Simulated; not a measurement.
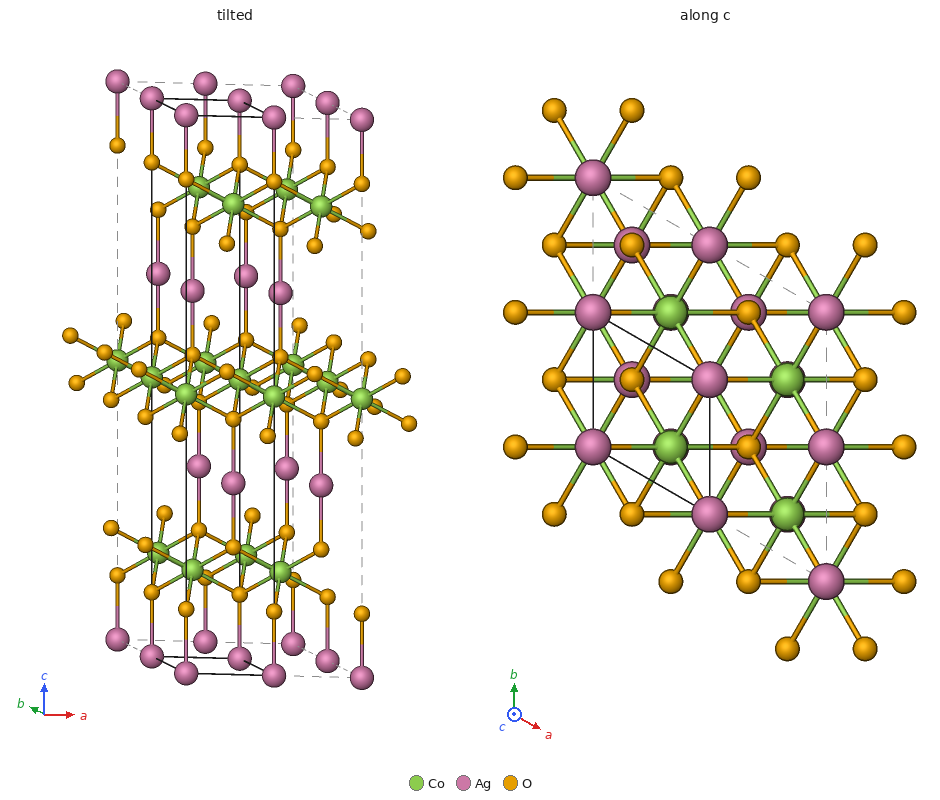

Ball-and-stick representation of a periodic structure, projected slightly off an axis and along the c axis. A block of 2×2×1 cells is shown, with one conventional unit cell in solid outline. A few atoms beyond the faces are included.

State composition, symmetry and coordination.

Formula: CoAgO$_{2}$. The lattice is rhombohedral (trigonal R) and the space group R-3m (No. 166). Among the common structure types it is delafossite (3R) type. There are 12 atoms in the cell: 3 Co, 3 Ag, 6 O. The coordination shell of Co holds six O in a distorted octahedral arrangement. Ag is linked to two O in a linear arrangement. Around each O lie three Co and one Ag in a distorted tetrahedral arrangement. Not all metal-metal contacts are counted. The bonds build a three-dimensional framework.

Its origin is a structure listed in the Materials Project. Earlier steps of the study may have refined or changed the cell and positions. A calculation with the program used it as input.

At this level of theory the cell isn't at rest (stretched, at -10 GPa), so its distances can differ from those at equilibrium, the more so the softer the solid.

The LDA single point behind this (4 atoms in its input) took 6.3 s (wall time) on 2 threads of Arm Neoverse V2, with a peak memory of 0.46 GiB. Launch command: `dft run input.yaml --threads 2 --pin off --max-ram 2211MiB --backend cpu --events-out ev --progress --plain --runs-dir out`. The host was shared, so the time is rough. The program was a development build.
